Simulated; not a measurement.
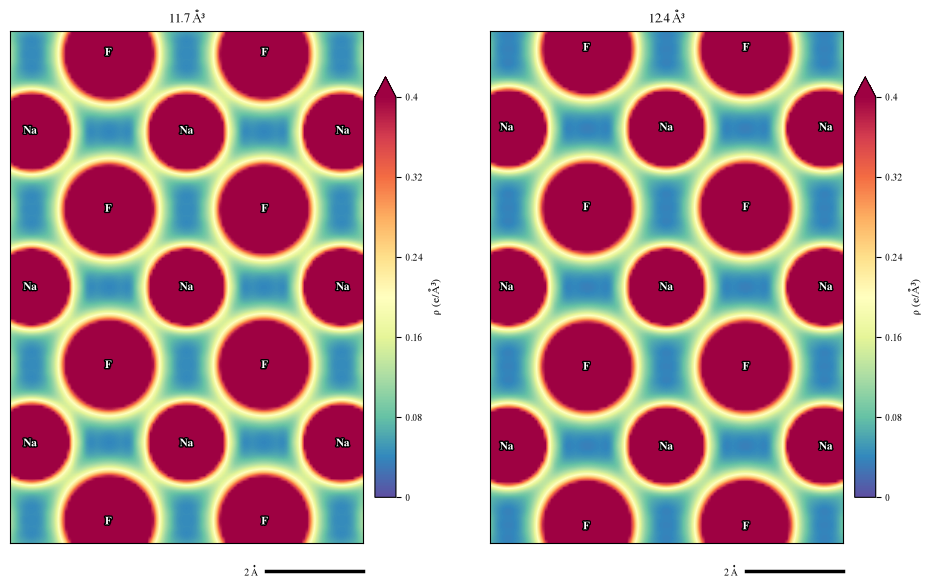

NaF. The valence charge density (pseudo) of cells scaled evenly to different volumes (given per atom above each panel), on the (011) plane of each (indices in the axes of the cell below), at one length scale and on one colour scale.

All numbers below come from DFT PBEsol, scalar-relativistic, plane waves, PAW.

The density is the valence pseudo-density of a PAW calculation; it isn't the true density close to the nuclei.

The largest cell:

```cif
data_structure
_symmetry_space_group_name_H-M 'P 1'
_symmetry_Int_Tables_number 1
_cell_length_a 3.2740
_cell_length_b 3.2740
_cell_length_c 3.2740
_cell_angle_alpha 60.000
_cell_angle_beta 60.000
_cell_angle_gamma 60.000
_cell_volume 24.82
loop_
_atom_site_label
_atom_site_type_symbol
_atom_site_fract_x
_atom_site_fract_y
_atom_site_fract_z
_atom_site_occupancy
Na1 Na 0.00000 0.00000 0.00000 1
F1 F 0.50000 0.50000 0.50000 1
```

| volume (Å³/atom) | Na–F contact in the plane (Å) | ρ at its midpoint (e/Å³) | pressure (GPa) | gap on the mesh (eV) | 
| --- | --- | --- | --- | --- |
| 11.66 | 2.268 | 0.168 | 3.4 | 6.53 | 
| 12.04 | 2.292 | ? | ? | ? | 
| 12.41 | 2.315 | 0.152 | 0.0 | 6.19 | 

What values belong in the row with question marks?

Over the known rows ln ρ falls by 2.13 per Å of Na–F distance (the line through the two), which gives 0.160 e/Å³ at 2.292 Å; the calculation gives 0.159 e/Å³. For the pressure, a straight line in volume between the neighbouring rows gives 1.7 GPa; the calculation gives 1.5. For the gap on the mesh, a straight line in volume between the neighbouring rows gives 6.36 eV; the calculation gives 6.36.

Wall-clock times with 2 atoms in the input: PBEsol single point (2 runs), 0.56 to 0.58 s each on one thread of Intel Xeon 6975P-C (Granite Rapids); PBEsol cell relaxation, 1.5 s on 2 threads of Arm Neoverse V2. Launch command of the longest: `dft run input.yaml --threads 2 --pin off --max-ram 5120MiB --backend cpu --events-out ev --progress --plain --runs-dir out`. Each time covers all that its run computed. The hosts were shared, so the times are rough. The program was a development build.
